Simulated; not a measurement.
Geometry relaxation, with input and output: C7O (part 2 of 3)

The same run, continued: C7O (slab, 8 atoms in the cell); DFT PBE+D3(BJ), scalar-relativistic, plane waves, PAW, no spin polarisation; cutoff 420 eV, 12×12×1 k-mesh, Gaussian smearing of 0.05 eV. The structure derives from an entry of the Crystallography Open Database. The input holds or restrains some coordinates. It belongs to a series of runs on one base structure; here: CO put at a top C site.

Geometry of the input (Å; fractional positions):
```
2.4656  0.0000  0.0000
-1.2328  2.1342  0.0000
0.0000  0.0000  26.9343
C  0.6667  0.3334  0.3156
C  0.3333  0.6666  0.3156
C  0.1667  0.3334  0.4415
C  0.8333  0.6666  0.4415
C  0.6667  0.3334  0.5675
C  0.3333  0.6666  0.5675
C  0.3333  0.6666  0.6261
O  0.3333  0.6666  0.6688
```

**What the program printed, continued**
```
SCF iter   1: F=—  HF=-2321.952485 eV  |F-HF|=—  |Δ(HF+E_count)|=         —  Δρ=7.62e-3  dr2=3.30e-2  ethr=6.97e-4  p=-0.045 e·Å  D=-5.79e-2 V/Å  ΔV_dip=1.56 eV  dr2_dipole=1.37e-3  V_vac-E_F(+/−)=5.84/4.28 eV  ⟨swp⟩=3.3  Hψ=3113  notcnv=0  defer=120
efield: sawtooth ramp at fractional position 0.9722 (handed on by an earlier solve), width 0.0400; the density the first Hamiltonian is built on has a dipole p = -0.045 e·Å; the dipole correction subtracts the counter field D = -5.79e-2 V/Å, which shifts the + side's vacuum level by +1.56 eV against the − side's; the planar-averaged density in the ramp window peaks in size at 4.8e-6 e/Å³
preconditioner: auto → LDOS  [metal: Δε(μ)=0.044 eV  Ē_g=14.847 eV  σ=0.050 eV  W_gap=0.44  n_scr=18 (ndim 8)  ℏωp=18.2 eV  f_vac=0.467  D(μ)=0.48/eV (n_scr^D=6)  β→1.0]
SCF iter   2: F=—  HF=-2321.949323 eV  |F-HF|=—  |Δ(HF+E_count)|=   3.16e-3  Δρ=3.16e-3  dr2=1.84e-2  ethr=9.70e-5  p=-0.045 e·Å  D=-5.73e-2 V/Å  ΔV_dip=1.54 eV  dr2_dipole=1.42e-3  V_vac-E_F(+/−)=5.82/4.28 eV  ⟨swp⟩=2.4  Hψ=2385  notcnv=0  defer=126
SCF iter   3: F=—  HF=-2321.944246 eV  |F-HF|=—  |Δ(HF+E_count)|=   5.08e-3  Δρ=6.33e-4  dr2=1.43e-3  ethr=5.42e-5  p=-0.045 e·Å  D=-5.75e-2 V/Å  ΔV_dip=1.55 eV  dr2_dipole=1.39e-4  V_vac-E_F(+/−)=5.84/4.30 eV  ⟨swp⟩=2.0  Hψ=1826  notcnv=0  defer=126
SCF iter   4: F=—  HF=-2321.944024 eV  |F-HF|=—  |Δ(HF+E_count)|=   2.22e-4  Δρ=1.92e-4  dr2=2.63e-4  ethr=4.19e-6  p=-0.046 e·Å  D=-5.83e-2 V/Å  ΔV_dip=1.57 eV  dr2_dipole=9.77e-5  V_vac-E_F(+/−)=5.84/4.27 eV  ⟨swp⟩=2.0  Hψ=1336  notcnv=0  defer=126
SCF iter   5: F=—  HF=-2321.943993 eV  |F-HF|=—  |Δ(HF+E_count)|=   3.12e-5  Δρ=5.78e-5  dr2=1.13e-5  ethr=7.73e-7  p=-0.045 e·Å  D=-5.78e-2 V/Å  ΔV_dip=1.56 eV  dr2_dipole=2.71e-7  V_vac-E_F(+/−)=5.84/4.29 eV  ⟨swp⟩=2.0  Hψ=1309  notcnv=0  defer=126
SCF iter   6: F=—  HF=-2321.943980 eV  |F-HF|=—  |Δ(HF+E_count)|=   1.31e-5  Δρ=2.25e-5  dr2=1.64e-6  ethr=3.32e-8  p=-0.045 e·Å  D=-5.78e-2 V/Å  ΔV_dip=1.56 eV  dr2_dipole=5.54e-7  V_vac-E_F(+/−)=5.85/4.29 eV  ⟨swp⟩=2.1  Hψ=1564  notcnv=0  defer=126
iter 7 did not close the SCF: its close was put off until two iterations running show no level that it waits for move by more than its bar (scf_convergence_deferred on its scf_iter line)
SCF iter   7: F=-2321.943980 eV  HF=-2321.943980 eV  |F-HF|=8.84e-8  |Δ(HF+E_count)|=   1.07e-7  Δρ=6.90e-6  dr2=8.83e-8  ethr=2.94e-10  p=-0.045 e·Å  D=-5.78e-2 V/Å  ΔV_dip=1.56 eV  dr2_dipole=1.52e-8  V_vac-E_F(+/−)=5.85/4.29 eV  ⟨swp⟩=16.7  Hψ=9326  notcnv=0
iter 8 did not close the SCF: its close was put off until two iterations running show no level that it waits for move by more than its bar (scf_convergence_deferred on its scf_iter line)
SCF iter   8: F=-2321.943980 eV  HF=-2321.943980 eV  |F-HF|=5.39e-8  |Δ(HF+E_count)|=   1.04e-7  Δρ=2.08e-6  dr2=3.57e-9  ethr=2.60e-10  p=-0.045 e·Å  D=-5.78e-2 V/Å  ΔV_dip=1.56 eV  dr2_dipole=1.58e-10  V_vac-E_F(+/−)=5.85/4.29 eV  ⟨swp⟩=9.6  Hψ=7621  notcnv=0
SCF iter   9: F=-2321.943980 eV  HF=-2321.943980 eV  |F-HF|=1.39e-9  |Δ(HF+E_count)|=   5.33e-8  Δρ=6.24e-7  dr2=6.97e-10  ethr=1.05e-11  p=-0.045 e·Å  D=-5.78e-2 V/Å  ΔV_dip=1.56 eV  dr2_dipole=2.11e-11  V_vac-E_F(+/−)=5.85/4.29 eV  ⟨swp⟩=8.5  Hψ=6894  notcnv=0
SCF 17 converged in 9 iterations: F = -2321.943980 eV  dr2 = 6.97e-10
relax step  17: F+E_penalty+E_count = -2321.94398005 eV  Δ(F+E_penalty+E_count) = -1.341e-4 eV  max|allowed force component| = 2.460e-2 eV/Å  Δτ_max = 0.0465 Å  (9 SCF iters, accepted)
```

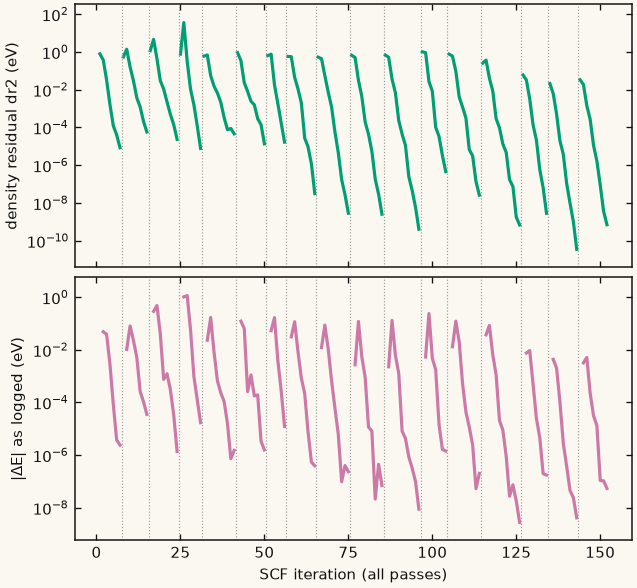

**Figure 1.** Convergence of the self-consistent field: density residual dr2 and size of the energy change against the SCF iteration. The dotted lines part the SCF passes of the relaxation: geometry steps, rejected trials and re-solves on a re-selected basis. The 17 passes take 6 to 12 iterations each, 152 in all.

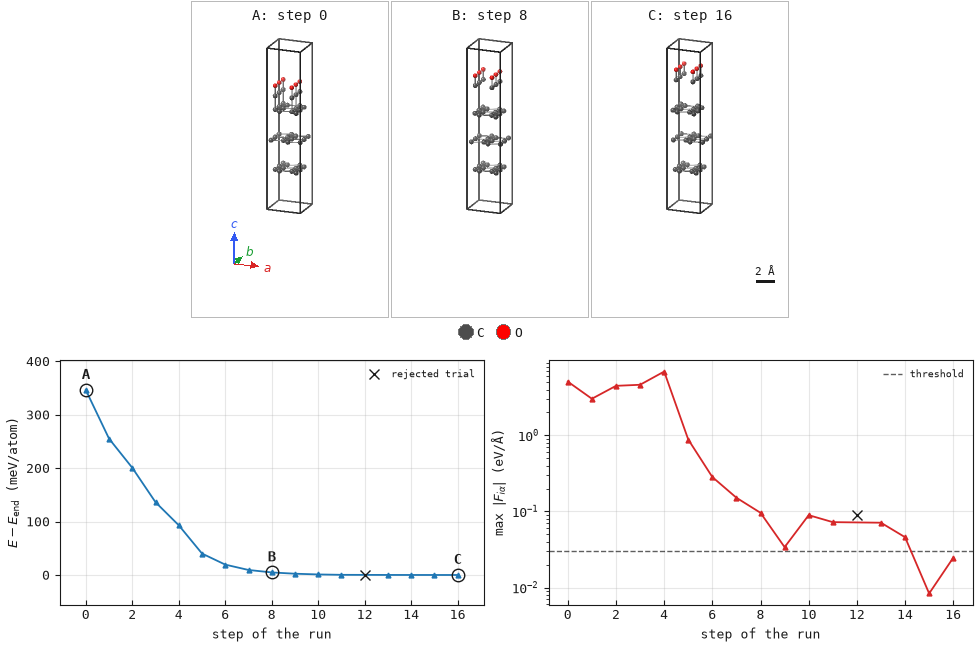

**Figure 2.** Frames of the restrained relaxation (ball-and-stick view of the 2 × 3 repeat of the cell, with the vacuum cut short, seen slightly off an axis) above the curves, on which the letters mark them (the first geometry is step 0 here and step 1 in the log).

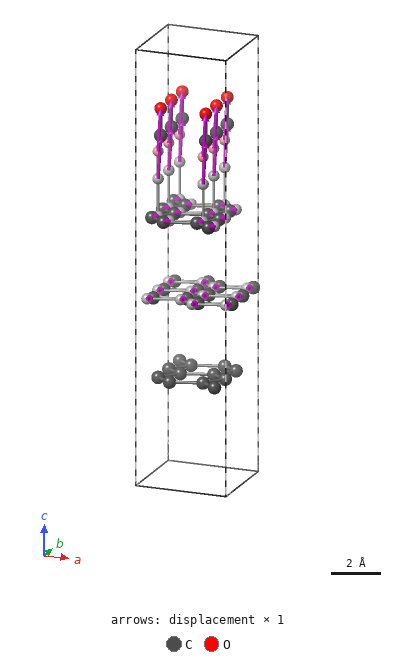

**Figure 3.** Start (faint) and end (solid) with the displacements as pink arrows, at true length (ball-and-stick view of the 2 × 3 repeat of the cell, with the vacuum cut short, seen slightly off an axis). After 16 geometry steps the energy has fallen by 346 meV per atom. Largest force component: 5.1 eV/Å at the start, 0.025 eV/Å at the end. The line search rejected the trial step at point 12 (counted from 0) and went back. The atom that moves furthest is C7 (1.81 Å). Largest moves by element: C 1.81 Å, O 1.79 Å. The cell stays as it was. Distances before and after: C6–C7 1.580 → 3.440 Å, C7–O8 1.150 → 1.134 Å. Near contacts open: C6–C7 (1.58 → 3.44 Å). (Atoms are counted from 1 in the order of the input.)

```
WARN: The output density's exchange-correlation potential varies sharply where the density is thin. Do not read a vacuum level from v_tot or v_xc, or from such a field of the output density. On a cell that repeats whose density bears no net charge and no dipole along the vacuum's axis use v_es (v_loc + v_h of the components); under efield.dipole_correction with no amplitude use v_es + v_field, which holds any external_charges[].barrier, or the levels of the report's work_function block, which leave it out; under a non-zero efield.amplitude the vacuum is tilted and has no level; on a cell that repeats and bears such a dipole with no correction it is tilted too, and efield.dipole_correction with no amplitude gives each side of its ramp a level where efield: is served; in a cell that repeats whose density bears a net charge (total_charge, or a fill off its count) it is curved and has none; of a slab under crystal.periodic whose density bears no net charge use v_es, which has a level on each side, short of where the two are joined; of another it falls or rises all the way out and has none; of a slab beside external_charges read slab_vacuum_level instead, which it has where they leave it neutral. The grid or the basis barely resolves most such structure, and the values can differ between equally converged runs; as a rule a tighter scf.convergence.dr2_threshold does not remove it. Where the density itself ripples (under the LDA too) a higher basis.ecutwfc lessens it. The files hold the spikes' plane waves up to the density's cutoff. Files: v_tot_of_output_density and the like, and their columns of v_z.tsv (output.write_potential); v_xc_of_output_density and the like, and their columns of v_comp_z.tsv (output.write_potential_components). Measured: with its Gaussian average of σ = 0.25 Å subtracted twice, the exchange-correlation potential is over 0.1 eV at 5 of the grid points where the equally averaged density (valence and model cores) is under 1e-3 e/Å³, and 0.119 eV at the most among them, at an averaged density of 1.7e-7 e/Å³. See output.write_potential in the manual, Limitations
SCF converged after 9 iterations
Free energy (F): -2321.943980 eV
Harris-Foulkes:  -2321.943980 eV  (|F-HF|=1.39e-9)
Internal energy: -2321.943361 eV  (E = F + TS)
E sigma→0 (E₀):  -2321.943670 eV
Entropy (-TS):   -0.000619 eV (-0.077 meV/atom)
Fermi energy:    0.803972 eV
Dipole field:    D = -0.057837 V/Å  (p = -0.045301 e·Å, saw-weighted, corrected)
Work function:   Φ+ = 5.8461 eV   Φ− = 4.2883 eV
Levels:          The Fermi level and band energies are counted from a zero that moves with the ramp; work functions are not
--- Per-component energies (eV) ---
  E_band       = -287.661930
  E_kinetic    = 805.291493
  E_local      = -21079.179697  (includes V_loc(G=0)·N_el)
  E_nonlocal   = 242.279659
  E_hartree    = 10165.891750
  E_xc         = -407.055948
  E_vxc        = -506.369546  (∫ρ·V_xc dr)
  E_paw        = -853.304837  (= ΣΔE_a)
  E_vpaw       = -83.088253  (= ΣTr[D̂ρ^β])
  E_aug_tail   = 0.002486  (compensation charges beyond the density's cutoff)
  E_efield     = 0.001310  (sawtooth field / dipole correction)
  E_vefield    = 1.619570  (∫n·V_field dr)
  E_ewald      = 8805.195522
  E_disp       = -1.065099  (pairwise vdW)
  E_smearing   = -0.000619  (= −TS)
  E_closure    = 0.000000  (closes the sum)
  Σ components = -2321.943980   (vs F -2321.943980, Δ=0.00e0)
--- Forces (eV/Å), atoms counted from 1 ---
  atom   1  C      0.00000000     0.00875256    -0.00707633
  atom   2  C      0.00000000    -0.01023428     0.00878506
  atom   3  C      0.00000000     0.00472713     0.00014344
  atom   4  C      0.00000000    -0.00579871    -0.00129713
  atom   5  C      0.00000000     0.02460405     0.00150850
  atom   6  C      0.00000000    -0.02384846    -0.00215371
  atom   7  C      0.00000000     0.00200876     0.01326226
  atom   8  O      0.00000000    -0.00020857    -0.01314549
  max |Σ_I F_I| component: 2.66e-5 eV/Å
--- Band table (eV; the first three rows and the last of 43) ---
  k-point 0: bands = ["-24.2228", "-18.7474", "-18.6009", "-18.3416", "-9.7049", "-7.3342", "-6.6764", "-6.0740", "-5.4624", "-3.0340", "-3.0326", "-2.2169", "-2.2067", "-2.1419", "-2.1376", "-1.8842", "-1.8787", "4.3976", "5.6373", "6.1265", "6.4438", "7.4195", "7.8617", "7.9666", "7.9694"]
  k-point 1: bands = ["-24.1370", "-18.5826", "-18.4372", "-18.1779", "-9.5805", "-7.1353", "-6.4922", "-5.9351", "-5.4482", "-3.2290", "-3.1145", "-2.8591", "-2.7889", "-2.5566", "-2.5343", "-2.4815", "-2.2185", "4.6192", "5.8578", "6.3355", "6.6610", "7.4142", "7.7059", "7.8449", "8.0933"]
  k-point 2: bands = ["-23.8942", "-18.0899", "-17.9477", "-17.6886", "-9.2242", "-6.5486", "-6.1243", "-5.7498", "-5.1554", "-4.5012", "-4.4270", "-4.1705", "-3.5224", "-3.3524", "-3.3291", "-3.2770", "-3.0144", "5.2829", "6.2243", "6.5162", "6.9792", "7.3545", "7.5292", "8.2738", "8.7160"]
  k-point 42: bands = ["-22.7507", "-14.4472", "-14.3298", "-14.0704", "-9.7178", "-9.6262", "-9.3687", "-8.1433", "-8.0616", "-7.8049", "-7.7544", "-7.4077", "-5.5383", "-2.3503", "-2.1736", "-1.6903", "-1.1877", "2.4148", "3.4255", "3.8507", "4.0135", "4.3811", "10.2335", "10.9943", "11.7287"]
--- Relaxed structure (17 steps of the walk, 16 accepted, 0 SCFs on fresh bases) ---
  F+E_penalty+E_count = -2321.94398005 eV   max|allowed force component| = 2.460e-2 eV/Å
  atoms:
    - { symbol: C, position: [0.66669966235, 0.3333993247, 0.3155830804] }
    - { symbol: C, position: [0.33330033765, 0.6666006753, 0.3155830804] }
    - { symbol: C, position: [0.25987848877595343, 0.5197569775519066, 0.44113505226391786] }
    - { symbol: C, position: [0.92652035257081, 0.8530407051416198, 0.4411325569944174] }
    - { symbol: C, position: [0.574471669653323, 0.14894333930664588, 0.5670294376466519] }
    - { symbol: C, position: [0.24120336637592024, 0.4824067327518405, 0.5670227428759835] }
    - { symbol: C, position: [0.3731021357622759, 0.7462042715245518, 0.6930257834792654] }
    - { symbol: O, position: [0.3730155337084741, 0.7460310674169482, 0.7351386840617865] }
```

**Trajectory as extended XYZ (Å, eV, eV/Å), 17 frames, from step=1 to step=17**
```
8
Lattice="2.4656 0.0000 0.0000 -1.2328 2.1342 0.0000 0.0000 0.0000 26.9343" Properties=species:S:1:pos:R:3:forces:R:3 step=1 energy=-2319.17455
C     1.2328    0.7115    8.5000    0.0000  -0.0325  -0.0003
C     0.0000    1.4226    8.5000    0.0000   0.0325  -0.0003
C     0.0000    0.7115   11.8921    0.0000  -0.0479  -0.0141
C     1.2328    1.4226   11.8921    0.0000   0.0550  -0.0076
C     1.2328    0.7115   15.2843    0.0000  -0.0073  -5.0849
C     0.0000    1.4226   15.2843    0.0000   0.0055   1.4446
C     0.0000    1.4226   16.8643    0.0000  -0.0120   2.2651
O     0.0000    1.4226   18.0143    0.0000   0.0067   1.3982
8
Lattice="2.4656 0.0000 0.0000 -1.2328 2.1342 0.0000 0.0000 0.0000 26.9343" Properties=species:S:1:pos:R:3:forces:R:3 step=2 energy=-2319.90297
C     1.2328    0.7115    8.5000    0.0000   0.0021  -0.0218
C     0.0000    1.4226    8.5000    0.0000  -0.0028  -0.0195
C     0.0000    0.7468   11.7832    0.0000   0.0161   0.0223
C     1.2328    1.4584   11.7835    0.0000  -0.0101   0.0243
C     1.2328    0.6932   15.2099    0.0000  -0.0071  -3.0272
C     0.0000    1.4044   15.3479    0.0000   0.0071   0.7266
C     0.0000    1.4047   16.9793    0.0000  -0.0084   2.5466
O     0.0000    1.4057   18.1409    0.0000   0.0028  -0.2489
8
Lattice="2.4656 0.0000 0.0000 -1.2328 2.1342 0.0000 0.0000 0.0000 26.9343" Properties=species:S:1:pos:R:3:forces:R:3 step=3 energy=-2320.33917
C     1.2328    0.7115    8.5000    0.0000   0.0102  -0.0039
C     0.0000    1.4226    8.5000    0.0000  -0.0108  -0.0010
C     0.0000    0.7569   11.8717    0.0000  -0.0007  -0.0410
C     1.2328    1.4681   11.8723    0.0000   0.0151  -0.0366
C     1.2328    0.6893   15.0254    0.0000  -0.0260  -0.0559
C     0.0000    1.4005   15.2134    0.0000   0.0296  -1.5772
C     0.0000    1.4005   17.0792    0.0000  -0.0344  -2.7609
O     0.0000    1.4026   18.1922    0.0000   0.0170   4.4752
8
Lattice="2.4656 0.0000 0.0000 -1.2328 2.1342 0.0000 0.0000 0.0000 26.9343" Properties=species:S:1:pos:R:3:forces:R:3 step=4 energy=-2320.85445
C     1.2328    0.7115    8.5000    0.0000   0.0330   0.0030
C     0.0000    1.4226    8.5000    0.0000  -0.0361   0.0092
C     0.0000    0.7471   11.9418    0.0000  -0.0048  -0.1571
C     1.2328    1.4581   11.9426    0.0000   0.0361  -0.1389
C     1.2328    0.6951   14.8824    0.0000  -0.0899   0.8166
C     0.0000    1.4067   15.0160    0.0000   0.0747  -2.5900
C     0.0000    1.4047   17.1824    0.0000  -0.0238  -2.5628
O     0.0000    1.4085   18.2872    0.0000   0.0110   4.6226
```

Timing: the PBE+D3(BJ) relaxation behind this (8 atoms in its input) took 5 min of wall time on one thread of Intel Xeon Platinum 8488C (Sapphire Rapids), with a peak memory of 0.46 GiB. Launch command: `dft run input.yaml --threads 1 --pin off --max-ram 2560MiB --backend cpu --events-out ev --progress --plain --runs-dir out`. The host was shared with other jobs. The program was a development build.
